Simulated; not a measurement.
VClO: several calculations on one system

## 1. Relaxation

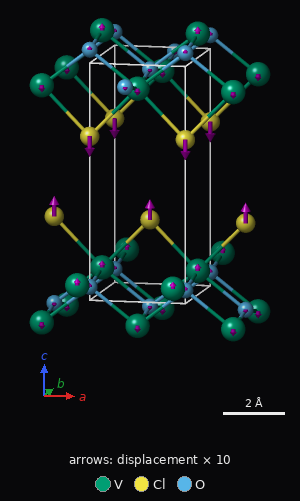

This is a relaxation of solid VClO (set up in Pmmn). The starting structure is drawn; purple arrows show the displacements (the part carried along by the change of the cell is left out), 10 times their true length.

A ball-and-stick model of the cell of the calculation, seen slightly off an axis.

Case: volume × 0.97, shape and atoms relaxed.

These are results of an electronic-structure code, DFT PBEsol, scalar-relativistic, plane waves, PAW, not measurements. Set-up: plane-wave cutoff 420 eV; k-point mesh 12 × 10 × 6; occupations gaussian; smearing width 0.1 eV; collinear spin; cell relaxed at fixed volume; force threshold 0.01 eV/Å; at most 30 steps.

### Which element moves most?

Chlorine: up to 0.069 Å, against 0.024 Å for vanadium.

### What did the optimiser do to the structure, and how much energy did it gain?

The largest moves relative to the cell, 0.069 Å, are those of Cl atoms. Largest moves by element: Cl 0.069 Å, V 0.024 Å, O 0.012 Å. The drawn cell changes at constant volume: a 3.241 → 3.270 Å (+0.9 %), b 3.792 → 3.826 Å (+0.9 %), c 7.943 → 7.804 Å (−1.7 %). Some distances before and after: V–V 2.964 → 2.993 Å, Cl–V 2.315 → 2.336 Å, O–V 2.046 → 2.066 Å, O–V 1.929 → 1.946 Å. The space group stays Pmmn (No. 59). Over 3 accepted moves (4 points after the start) the energy falls by 31.7 meV per cell of the calculation. Largest force component: 0.32 eV/Å at the start, 0.0071 eV/Å at the end. The pressure goes from 3.74 to 0.35 GPa. The SCF was repeated once at an unchanged geometry on a basis and grid sized afresh for the cell, which shifted the energy by 0.5 meV per cell of the calculation at most.

Limits of the set-up: layers or molecules are held without a dispersion correction, so any spacing between them is unreliable.

## 2. Relaxation

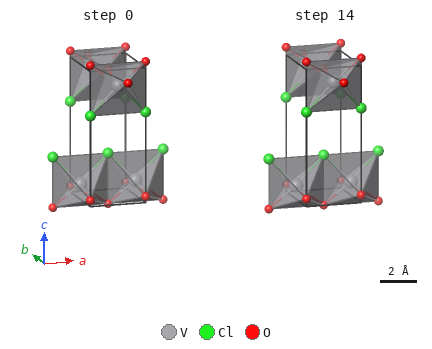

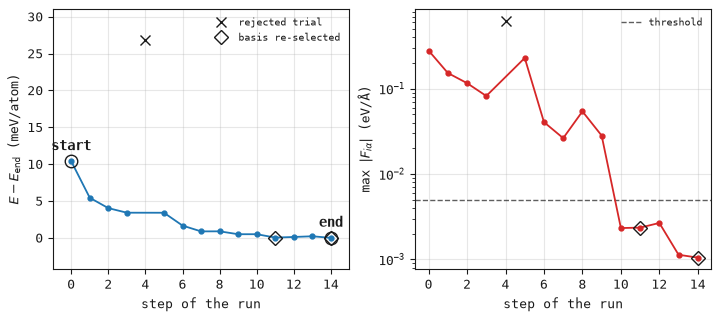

First and last geometry of a relaxation of a crystal of VClO (set up in Pmmn), with the history of the run. A polyhedral model of the cell of the calculation, seen slightly off an axis.

Method: DFT PBEsol, scalar-relativistic, plane waves, PAW. (plane-wave cutoff 420 eV; k-point mesh 12 × 10 × 6; occupations gaussian; smearing width 0.1 eV; collinear spin; cell and atoms relaxed; force threshold 0.005 eV/Å; at most 80 steps)

**Did the run converge, and what did it change?**

It converged. The largest moves relative to the cell, 0.15 Å, are those of Cl atoms. Largest moves by element: Cl 0.15 Å, V 0.11 Å, O 0.08 Å. The drawn cell changes as follows: a 3.300 → 3.274 Å (−0.8 %), b 3.780 → 3.831 Å (+1.3 %), c 7.910 → 8.024 Å (+1.4 %); the volume changes by +2.0 %. Some distances before and after: V–V 3.097 → 2.994 Å, Cl–V 2.359 → 2.338 Å, O–V 1.967 → 1.948 Å, O–V 2.082 → 2.067 Å. Bond angles that change, for instance: O–V–O 147.8° → 158.9°, V–O–V 147.8° → 158.9°, Cl–V–O 101.4° → 97.5°. The space group stays Pmmn (No. 59). Over 11 accepted moves (14 points after the start) the energy falls by 10.4 meV per atom. Largest force component: 0.28 eV/Å at the start, 0.001 eV/Å at the end. The pressure goes from −2.81 to 0.01 GPa. The line search rejected the trial step at point 4 of the run, counted from 0. The SCF was repeated twice at an unchanged geometry on a basis and grid sized afresh for the cell, which shifted the energy by 0.5 meV per atom at most. Cost: 11 min on 2 threads of Arm Neoverse V1, with other jobs on the host, peak memory 0.97 GiB.

Limits of the set-up: layers or molecules are held without a dispersion correction, so any spacing between them is unreliable.

## 3. A change

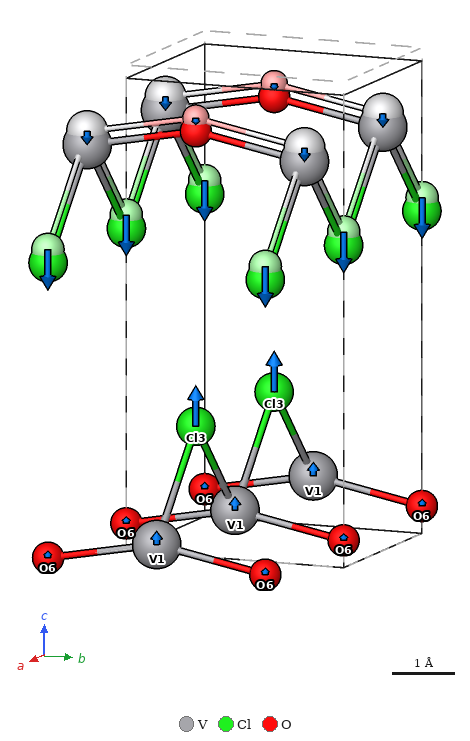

Crystalline VClO (set up in Pmmn), drawn pale, and a changed version of it, drawn solid. The blue arrows show how the atoms are displaced (without the part that the change of the cell carries along), magnified 10 times. A ball-and-stick model of the cell of the calculation, repeated 2 × 1 × 1 with one cell outlined, seen slightly off an axis.

Theory: DFT PBEsol, scalar-relativistic, plane waves, PAW. Set-up: plane-wave cutoff 420 eV; k-point mesh 12 × 10 × 6; occupations gaussian; smearing width 0.1 eV; collinear spin.

What was done to the structure, and with what result?

The volume is changed by −3.0 %. The cell's shape and the atoms are relaxed at that volume. The volume changes by −3.0 %, with a 3.274 → 3.270 Å (−0.1 %), b 3.831 → 3.826 Å (−0.1 %), c 8.024 → 7.804 Å (−2.7 %). The largest moves relative to the cell, 0.069 Å, are those of Cl atoms. Largest moves by element: Cl 0.069 Å, V 0.024 Å, O 0.012 Å. The space group stays Pmmn (No. 59). The energy changes by less than 1 meV per atom. The pressure goes from 0.0 to 0.4 GPa. The absolute magnetisation stays at 4.12 μB per cell.

Limits of the set-up: layers or molecules are held without a dispersion correction, so any spacing between them is unreliable.
